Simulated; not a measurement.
# BN: what the fields show

```yaml
crystal:
  lattice:
    - [1.27051, -2.20058, 0.00000]
    - [1.27051, 2.20058, 0.00000]
    - [0.00000, 0.00000, 12.85989]
  atoms:
    - { symbol: B, position: [0.33333, 0.66667, 0.06123] }
    - { symbol: B, position: [0.33333, 0.66667, 0.38808] }
    - { symbol: B, position: [0.33333, 0.66667, 0.71494] }
    - { symbol: B, position: [0.66667, 0.33333, 0.87836] }
    - { symbol: B, position: [0.66667, 0.33333, 0.22466] }
    - { symbol: B, position: [0.66667, 0.33333, 0.55151] }
    - { symbol: N, position: [0.33333, 0.66667, 0.91939] }
    - { symbol: N, position: [0.33333, 0.66667, 0.26569] }
    - { symbol: N, position: [0.33333, 0.66667, 0.59254] }
    - { symbol: N, position: [0.66667, 0.33333, 0.75597] }
    - { symbol: N, position: [0.66667, 0.33333, 0.10226] }
    - { symbol: N, position: [0.66667, 0.33333, 0.42911] }
```

Space group P3m1; a cell that goes back to a database of computed crystals (as listed there, or changed since), not necessarily the ambient phase; not relaxed (largest force 1.9 eV/Å); computed pressure about −5 GPa in this cell.

The calculation used an electronic-structure code, DFT PBEsol, scalar-relativistic, plane waves, PAW.

Core electrons are frozen (PAW), and the valence fields are smoothed inside the atomic spheres.

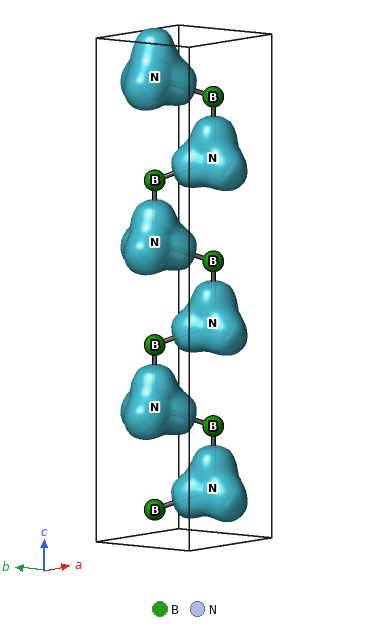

Figure 1. Isosurface of the electron localisation function at 0.7 (cyan), seen at an oblique angle. Only the valence region is drawn (cores and ρ < 0.01 e/Å³ removed). Sticks mark near contacts.

### Describe the localisation domains.

The ELF exceeds this value in six regions on N in which the atom's valence shell and bonds are merged, counted in one cell of 12 atoms. Regions shared between cells count once. Along the contacts the grid gives the following. B–N (1.56 Å): the ELF peaks at about 0.95 between the atoms; a shared but strongly polarised pair.

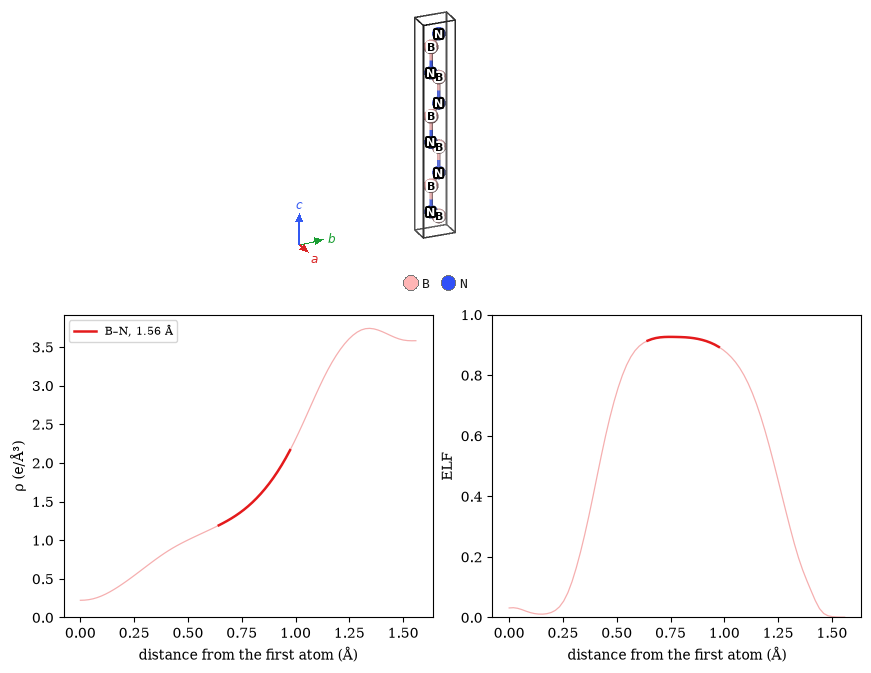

Figure 2. Valence pseudo-density and electron localisation function along straight lines between neighbouring atoms. Thin, pale parts lie inside the atomic spheres. The structure is drawn too.

### What kind of bonding do the profiles show?

B–N (1.56 Å): the density is about 1.4 e/Å³ at the midpoint; the ELF peaks at about 0.95 between the atoms, as expected for a polar covalent bond.

### Does the calculation make it a metal, or give it a gap?

It is gapped, with a Kohn–Sham gap of 5.0 eV at the computed k-points, an upper bound to the gap of this method.

Cost: a run of the PBEsol single point behind this (12 atoms in its input) took 1.9 s of wall time on 2 threads of Intel Xeon 6975P-C (Granite Rapids), with a peak memory of 0.4 GiB. The command was `dft run input.yaml --threads 2 --pin off --max-ram 5120MiB --backend cpu --events-out ev --progress --plain --runs-dir out`. The host was shared with other jobs. The program was a development build.
